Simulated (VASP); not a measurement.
# InS (P1) in VASP: convergence with ENCUT

Aim: find how far ENCUT must go before the results for InS settle, at LDA. This setting moves, with any that are tied to it; all else stays.

Everything below comes from runs of VASP 6.6.1. Logs are shortened: lines on timing, memory, paths and dates and some standing lists are left out, and cuts for length are marked.

**1. The cell of the first run**

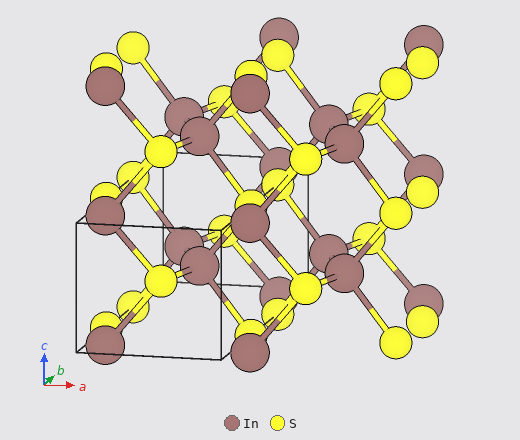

The structure, seen slightly off an axis (indium brown, sulfur yellow).

The cell isn't the ideal one: atoms moved at random, drawn with an rms of 0.02 Å.

**2. With ENCUT 200 eV**

The input, INCAR:

```
SYSTEM = InS
  PREC = Accurate
  ENCUT = 200
  EDIFF = 1E-7
  ISMEAR = 0
  SIGMA = 0.02
  LREAL = .FALSE.
  LASPH = .TRUE.
  NELM = 100
  ALGO = Fast
  ISIF = 2
  LWAVE = .FALSE.
  LCHARG = .FALSE.
  GGA = CA
  NBANDS = 28
```

The input, KPOINTS:

```
regular mesh
0
G
  5 3 5
  0 0 0
```

The input, POSCAR:

```
InS
1.0
    4.4430000000      0.0000000000      0.0000000000
    0.0000000000     10.6420000000      0.0000000000
    0.0000000000      0.0000000000      3.9400000000
In S
4 4
Direct
    0.3709900000      0.6221060000      0.4996950000
    0.6241980000      0.3790690000      0.4970760000
    0.8738650000      0.8774420000      0.0028630000
    0.1272660000      0.1214530000     -0.0021930000
    0.5082460000      0.8558690000      0.4966810000
    0.4984800000      0.1438360000      0.5009340000
    0.0043070000      0.6449810000     -0.0004540000
    0.9952810000      0.3532740000     -0.0033470000
```

Potentials or basis: VASP PAW LDA potentials, release 64 (In, S).

Command:

```sh
> cat potpaw_LDA.64/In/POTCAR potpaw_LDA.64/S/POTCAR > POTCAR
> mpirun -np 1 vasp_std > vasp.out
```

OUTCAR:

```text
SYSTEM = InS
   PREC = Accurate
   ENCUT = 200
   EDIFF = 1E-7
   ISMEAR = 0
   LREAL = .FALSE.
   LASPH = .TRUE.
   NELM = 100
   ISIF = 2
   GGA = CA

 Found     38 irreducible k-points:

 Following reciprocal coordinates:
            Coordinates               Weight
  0.000000  0.000000  0.000000      1.000000
  0.200000  0.000000  0.000000      2.000000
  0.400000  0.000000  0.000000      2.000000
  0.000000  0.333333  0.000000      2.000000
  0.200000  0.333333  0.000000      2.000000
  0.200000 -0.333333  0.000000      2.000000
   k-points           NKPTS =     38   k-points in BZ     NKDIM =     38   number of bands    NBANDS=     28
   number of dos      NEDOS =    301   number of ions     NIONS =      8
   total plane-waves  NPLWV =  18000
   dimension x,y,z NGX =    20 NGY =   50 NGZ =   18
   dimension x,y,z NGXF=    40 NGYF=  100 NGZF=   36
   ions per type =               4   4
   NGX,Y,Z   is equivalent  to a cutoff of   7.48,  7.81,  7.59 a.u.
   NGXF,Y,Z  is equivalent  to a cutoff of  14.97, 15.62, 15.19 a.u.
 SYSTEM =  InS
   PREC   = accura    normal or accurate (medium, high low for compatibility)
   ISTART =      0    job   : 0-new  1-cont  2-samecut
   ICHARG =      2    charge: 1-file 2-atom 10-const
   ISPIN  =      1    spin polarized calculation?
   LNONCOLLINEAR =      F non collinear calculations
   LSORBIT =      F    spin-orbit coupling
   LASPH  =      T    aspherical Exc in radial PAW
   ENCUT  =  200.0 eV  14.70 Ry    3.83 a.u.   5.12 12.27  4.54*2*pi/ulx,y,z
   NELM   =    100;   NELMIN=  2; NELMDL= -5     # of ELM steps
   EDIFF  = 0.1E-06   stopping-criterion for ELM
   LREAL  =      F    real-space projection
   EDIFFG = 0.1E-05   stopping-criterion for IOM
   NSW    =      0    number of steps for IOM
[... 42 lines left out ...]
  free energy    TOTEN  =       -35.76018554 eV

  energy without entropy =      -35.76018554  energy(sigma->0) =      -35.76018554

 E-fermi :   4.3645     XC(G=0):  -9.8143

 val. band max:        4.2718867318   @ k =   0.4000   0.0000   0.0000
 cond. band min:       4.7864406993   @ k =   0.0000   0.3333   0.0000
 fundamental gap:      0.5145539676
 Fermi energy:         4.3644665104

 k-point     1 :       0.0000    0.0000    0.0000
  band No.  band energies     occupation
      1      -9.3072      2.00000
      2      -8.8186      2.00000
      3      -8.1585      2.00000
      4      -7.4185      2.00000
      5      -1.6306      2.00000
      6      -0.5597      2.00000
[... 175 lines left out ...]
     27       9.5755      0.00000
     28      10.0423      0.00000

 [... further k-points ...]

------------------------ aborting loop because EDIFF is reached ----------------------------------------

  FORCE on cell =-STRESS in cart. coord.  units (eV):
  Direction    XX          YY          ZZ          XY          YZ          ZX
  --------------------------------------------------------------------------------------
  -------------------------------------------------------------------------------------
  Total       -5.4195051     -7.2449222     -4.3992573     -0.1312070      0.0247676     -0.2576467
  in kB      -46.6094972    -62.3086750    -37.8350368     -1.1284223      0.2130092     -2.2158451
  external PRESSURE =     -48.9177363 kB  Pullay stress =       0.0000000 kB

 VOLUME and BASIS-vectors are now :
 -----------------------------------------------------------------------------
  energy-cutoff  :      200.00
  volume of cell :      186.29
      direct lattice vectors                 reciprocal lattice vectors
     4.443000000  0.000000000  0.000000000     0.225073149  0.000000000  0.000000000
     0.000000000 10.642000000  0.000000000     0.000000000  0.093967299  0.000000000
     0.000000000  0.000000000  3.940000000     0.000000000  0.000000000  0.253807107

 POSITION                                       TOTAL-FORCE (eV/Angst)
 -----------------------------------------------------------------------------------
      1.64831      6.62045      1.96880         0.249308     -0.172014     -0.005504
      2.77331      4.03405      1.95848        -0.147890      0.083984     -0.003397
      3.88258      9.33774      0.01128         0.272861      0.362123     -0.112857
      0.56544      1.29250      3.93136        -0.158631     -0.338373      0.046756
      2.25814      9.10816      1.95692        -0.177584     -0.396502      0.132877
      2.21475      1.53070      1.97368         0.007619      0.385839     -0.077574
      0.01914      6.86389      3.93821        -0.060050      0.219792     -0.017178
      4.42203      3.75954      3.92681         0.014366     -0.144850      0.036877
 -----------------------------------------------------------------------------------
    total drift:                               -0.000228     -0.000048      0.000613

  FREE ENERGIE OF THE ION-ELECTRON SYSTEM (eV)
  ---------------------------------------------------
  free  energy   TOTEN  =       -35.7601855352 eV

  energy  without entropy=      -35.7601855352  energy(sigma->0) =      -35.76018554
```

OSZICAR:

```text
N       E                     dE             d eps       ncg     rms          rms(c)
DAV:   1     0.919926990317E+02    0.91993E+02   -0.77177E+03  2128   0.483E+02
DAV:   2    -0.283510754433E+02   -0.12034E+03   -0.11603E+03  2656   0.129E+02
DAV:   3    -0.371644886420E+02   -0.88134E+01   -0.87368E+01  2700   0.384E+01
DAV:   4    -0.372823298602E+02   -0.11784E+00   -0.11758E+00  2696   0.513E+00
DAV:   5    -0.372843798033E+02   -0.20499E-02   -0.20493E-02  2696   0.631E-01    0.168E+01
RMM:   6    -0.359631180955E+02    0.13213E+01   -0.18126E+00  2131   0.418E+00    0.106E+01
RMM:   7    -0.358234658581E+02    0.13965E+00   -0.12217E+00  2217   0.320E+00    0.243E+00
RMM:   8    -0.357615436285E+02    0.61922E-01   -0.29641E-01  2234   0.198E+00    0.389E-01
RMM:   9    -0.357598065833E+02    0.17370E-02   -0.18119E-02  2506   0.669E-01    0.259E-01
RMM:  10    -0.357601794855E+02   -0.37290E-03   -0.31789E-03  2767   0.228E-01    0.158E-01
RMM:  11    -0.357601786498E+02    0.83570E-06   -0.63487E-04  2704   0.109E-01    0.447E-02
RMM:  12    -0.357601943778E+02   -0.15728E-04   -0.23248E-04  2664   0.584E-02    0.370E-02
RMM:  13    -0.357601847241E+02    0.96538E-05   -0.47052E-05  2647   0.293E-02    0.160E-02
RMM:  14    -0.357601855248E+02   -0.80075E-06   -0.15341E-05  2732   0.160E-02    0.207E-02
RMM:  15    -0.357601854850E+02    0.39813E-07   -0.26600E-06  2779   0.667E-03    0.881E-04
RMM:  16    -0.357601855352E+02   -0.50231E-07   -0.69406E-07  2501   0.312E-03
   1 F= -.35760186E+02 E0= -.35760186E+02  d E =-.148786E-12
```

stdout:

```text
POSCAR found type information on POSCAR InS
 POSCAR found :  2 types and       8 ions
 scaLAPACK will be used
 LDA part: xc-table for (Slater(with rela. corr.)+CA(PZ))
 , standard interpolation
 POSCAR, INCAR and KPOINTS ok, starting setup
 FFT: planning ... GRIDC
 FFT: planning ... GRID_SOFT
 FFT: planning ... GRID
 WAVECAR not read
 entering main loop
```

It took 41 s on 1 thread of Intel Xeon Platinum 8259CL at 2.50GHz (Skylake/Cascade Lake), shared host; peak memory 0.15 GiB.

Results:

```yaml
Free_energy: -35.7602 eV
Largest_force: 0.467 eV/Å
Band_gap_on_the_k_mesh: 0.51 eV, indirect (least direct gap 1.32 eV)
```

**3. With ENCUT 250 eV**

Edit INCAR of step 2 so:

```diff
@@ -2,3 +2,3 @@
   PREC = Accurate
-  ENCUT = 200
+  ENCUT = 250
   EDIFF = 1E-7
```

KPOINTS is that of step 2.

POSCAR is that of step 2.

Potentials or basis: VASP PAW LDA potentials, release 64 (In, S).

Command:

```sh
> cat potpaw_LDA.64/In/POTCAR potpaw_LDA.64/S/POTCAR > POTCAR
> mpirun -np 1 vasp_std > vasp.out
```

Wall time 52 s (1 thread of Intel Xeon Platinum 8259CL at 2.50GHz (Skylake/Cascade Lake), shared host); peak memory 0.18 GiB.

Results:

* Free energy: -35.8082 eV
* Largest force: 0.493 eV/Å
* Band gap on the k mesh: 0.52 eV, indirect (least direct gap 1.32 eV)

**4. With ENCUT 300 eV**

Edit INCAR of step 3 so:

```diff
@@ -2,3 +2,3 @@
   PREC = Accurate
-  ENCUT = 250
+  ENCUT = 300
   EDIFF = 1E-7
```

KPOINTS is that of step 3.

POSCAR is that of step 3.

Command:

```sh
> cat potpaw_LDA.64/In/POTCAR potpaw_LDA.64/S/POTCAR > POTCAR
> mpirun -np 1 vasp_std > vasp.out
```

Wall time 79 s (1 thread of Intel Xeon Platinum 8259CL at 2.50GHz (Skylake/Cascade Lake), shared host); peak memory 0.2 GiB.

What came out:

```yaml
Free_energy: -35.8300 eV
Pressure: -2.1 GPa
Largest_force: 0.480 eV/Å
Band_gap_on_the_k_mesh: 0.52 eV, indirect (least direct gap 1.32 eV)
```

**5. With ENCUT 350 eV**

Edit INCAR of step 4 so:

```diff
@@ -2,3 +2,3 @@
   PREC = Accurate
-  ENCUT = 300
+  ENCUT = 350
   EDIFF = 1E-7
```

KPOINTS is that of step 4.

POSCAR is that of step 4.

Command:

```sh
> cat potpaw_LDA.64/In/POTCAR potpaw_LDA.64/S/POTCAR > POTCAR
> mpirun -np 1 vasp_std > vasp.out
```

Run time: 95 s. Hardware: 1 thread of Intel Xeon Platinum 8259CL at 2.50GHz (Skylake/Cascade Lake), shared host; peak memory 0.23 GiB.

What came out:

```
Free energy            : -35.8360 eV
Pressure               : -2.0 GPa
Largest force          : 0.481 eV/Å
Band gap on the k mesh : 0.52 eV, indirect (least direct gap 1.32 eV)
```

**6. With ENCUT 400 eV**

Edit INCAR of step 5 so:

```diff
@@ -2,3 +2,3 @@
   PREC = Accurate
-  ENCUT = 350
+  ENCUT = 400
   EDIFF = 1E-7
```

KPOINTS is that of step 5.

POSCAR is that of step 5.

Potentials or basis: VASP PAW LDA potentials, release 64 (In, S).

Command:

```sh
> cat potpaw_LDA.64/In/POTCAR potpaw_LDA.64/S/POTCAR > POTCAR
> mpirun -np 1 vasp_std > vasp.out
```

Wall time 2.3 min (1 thread of Intel Xeon Platinum 8259CL at 2.50GHz (Skylake/Cascade Lake), shared host); peak memory 0.26 GiB.

What came out:

```
Free energy            : -35.8364 eV
Pressure               : -2.0 GPa
Largest force          : 0.481 eV/Å
Band gap on the k mesh : 0.52 eV, indirect (least direct gap 1.32 eV)
```

**7. With ENCUT 450 eV**

Edit INCAR of step 6 so:

```diff
@@ -2,3 +2,3 @@
   PREC = Accurate
-  ENCUT = 400
+  ENCUT = 450
   EDIFF = 1E-7
```

KPOINTS is that of step 6.

POSCAR is that of step 6.

Command:

```sh
> cat potpaw_LDA.64/In/POTCAR potpaw_LDA.64/S/POTCAR > POTCAR
> mpirun -np 1 vasp_std > vasp.out
```

Run time: 2.3 min. Hardware: 1 thread of Intel Xeon Platinum 8259CL at 2.50GHz (Skylake/Cascade Lake), shared host; peak memory 0.28 GiB.

What came out:

- Free energy: -35.8362 eV
- Pressure: -2.0 GPa
- Largest force: 0.481 eV/Å
- Band gap on the k mesh: 0.52 eV, indirect (least direct gap 1.32 eV)

**8. With ENCUT 500 eV**

Edit INCAR of step 7 so:

```diff
@@ -2,3 +2,3 @@
   PREC = Accurate
-  ENCUT = 450
+  ENCUT = 500
   EDIFF = 1E-7
```

KPOINTS is that of step 7.

POSCAR is that of step 7.

Command:

```sh
> cat potpaw_LDA.64/In/POTCAR potpaw_LDA.64/S/POTCAR > POTCAR
> mpirun -np 1 vasp_std > vasp.out
```

Run time: 2.8 min. Hardware: 1 thread of Intel Xeon Platinum 8259CL at 2.50GHz (Skylake/Cascade Lake), shared host; peak memory 0.29 GiB.

Results:

```yaml
Free_energy: -35.8366 eV
Pressure: -2.0 GPa
Largest_force: 0.481 eV/Å
Band_gap_on_the_k_mesh: 0.52 eV, indirect (least direct gap 1.32 eV)
```

**9. With ENCUT 600 eV**

Edit INCAR of step 8 so:

```diff
@@ -2,3 +2,3 @@
   PREC = Accurate
-  ENCUT = 500
+  ENCUT = 600
   EDIFF = 1E-7
```

KPOINTS is that of step 8.

POSCAR is that of step 8.

Potentials or basis: VASP PAW LDA potentials, release 64 (In, S).

Command:

```sh
> cat potpaw_LDA.64/In/POTCAR potpaw_LDA.64/S/POTCAR > POTCAR
> mpirun -np 1 vasp_std > vasp.out
```

It took 3.7 min on 1 thread of Intel Xeon Platinum 8259CL at 2.50GHz (Skylake/Cascade Lake), shared host; peak memory 0.37 GiB.

What came out:

* Free energy: -35.8378 eV
* Pressure: -2.0 GPa
* Largest force: 0.481 eV/Å
* Band gap on the k mesh: 0.52 eV, indirect (least direct gap 1.32 eV)

**10. With ENCUT 800 eV**

Edit INCAR of step 9 so:

```diff
@@ -2,3 +2,3 @@
   PREC = Accurate
-  ENCUT = 600
+  ENCUT = 800
   EDIFF = 1E-7
```

KPOINTS is that of step 9.

POSCAR is that of step 9.

Command:

```sh
> cat potpaw_LDA.64/In/POTCAR potpaw_LDA.64/S/POTCAR > POTCAR
> mpirun -np 1 vasp_std > vasp.out
```

Run time: 6.8 min. Hardware: 1 thread of Intel Xeon Platinum 8259CL at 2.50GHz (Skylake/Cascade Lake), shared host; peak memory 0.49 GiB.

Results (log left out):

* Free energy: -35.8381 eV
* Pressure: -2.0 GPa
* Largest force: 0.481 eV/Å
* Band gap on the k mesh: 0.52 eV, indirect (least direct gap 1.32 eV)

**11. Result**

```csv
ENCUT,"energy less the tightest run, at zero smearing (meV/atom)",largest force (eV/Å),gap on the mesh (eV),SCF cycles,CPU time (s),peak memory (GiB)
200 eV,9.74,0.467,0.515,16,41,0.15
250 eV,3.73,0.493,0.518,16,52,0.18
300 eV,1.01,0.480,0.519,16,79,0.2
350 eV,0.26,0.481,0.519,16,95,0.23
400 eV,0.21,0.481,0.519,16,140,0.26
450 eV,0.23,0.481,0.519,16,140,0.28
500 eV,0.19,0.481,0.519,16,170,0.29
600 eV,0.04,0.481,0.519,16,220,0.37
800 eV,0.00,0.481,0.519,17,410,0.49
```

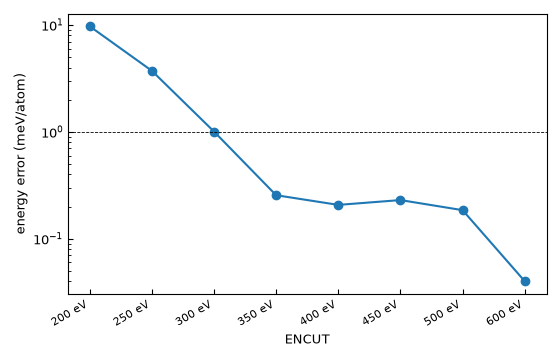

Size of the energy error against the tightest run, which is left out; errors under 0.01 meV/atom are drawn at 0.01, and the dashed line marks 1 meV/atom.

Against the tightest run, the energy stays within 1 meV/atom from 350 eV on; the largest force stays within 0.005 eV/Å from 300 eV on; the gap on the mesh stays within 0.01 eV from 200 eV on. The tightest run that finished is the yardstick and may itself not be fully converged.

Caveats: spin-orbit coupling is left out, which moves the levels of the heavy elements; an odd mesh through Γ misses points on the zone boundary, where band edges often lie; the cell's inner coordinates are idealised or old, which leaves forces on the atoms.
